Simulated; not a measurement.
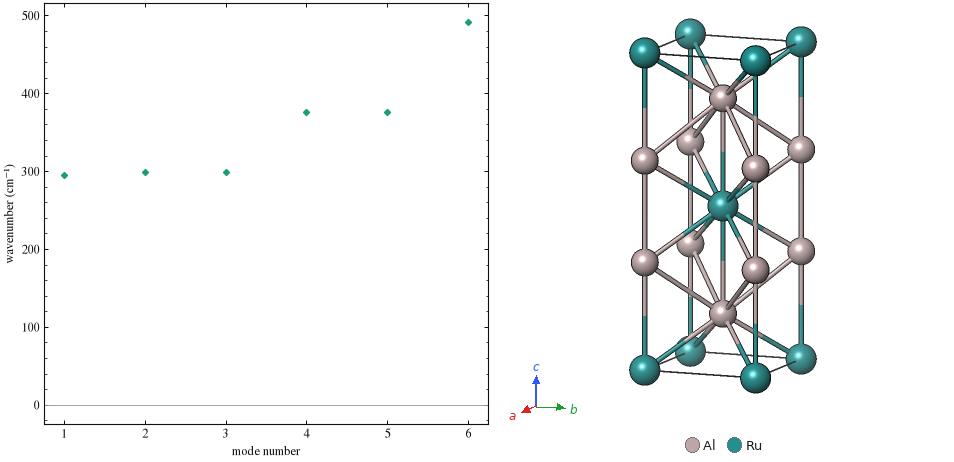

Plotted: zone-centre optical phonon frequencies (the three acoustic modes are left out) for Al₂Ru, space group I4/mmm (No. 139). The conventional cell is drawn beside the plot.

The given structure:
```
Al Ru
1.0
    -1.51631    1.51631    4.07201
     1.51631   -1.51631    4.07201
     1.51631    1.51631   -4.07201
Al Ru
2 1
Direct
  0.66038 0.66038 0.00000
  0.33962 0.33962 0.00000
  0.00000 0.00000 0.00000
```

Method: harmonic phonon frequencies at the zone centre with atoms at rest in the given cell, without the long-range term of polar modes, the three translations left out, imaginary frequencies are negative; plane waves with PAW datasets, Γ-centred k mesh. Level: LDA, no spin polarisation.

wave cutoff 420 eV; k mesh 20×20×20; occupations Fermi–Dirac; smearing width 0.15 eV; pressure 15 GPa; phonon method linear response.

### What do the frequencies say about stability?

No frequency is imaginary, so the structure is stable to these displacements (zone-boundary modes weren't tested here).

### What is the highest frequency?

The highest mode lies at 491.0 cm⁻¹.

Limits of the calculation: metal sensitive to the k mesh.

Timing: the LDA phonon run behind this took 2.1 min of wall time on one thread of AMD EPYC 9R45 (Zen 5), with a peak memory of 2.1 GiB. Launch command: `dft run input.yaml --threads 1 --pin off --max-ram 3072MiB --backend cpu --events-out ev --progress --plain --runs-dir out`. The host was shared, and the program was a development build.
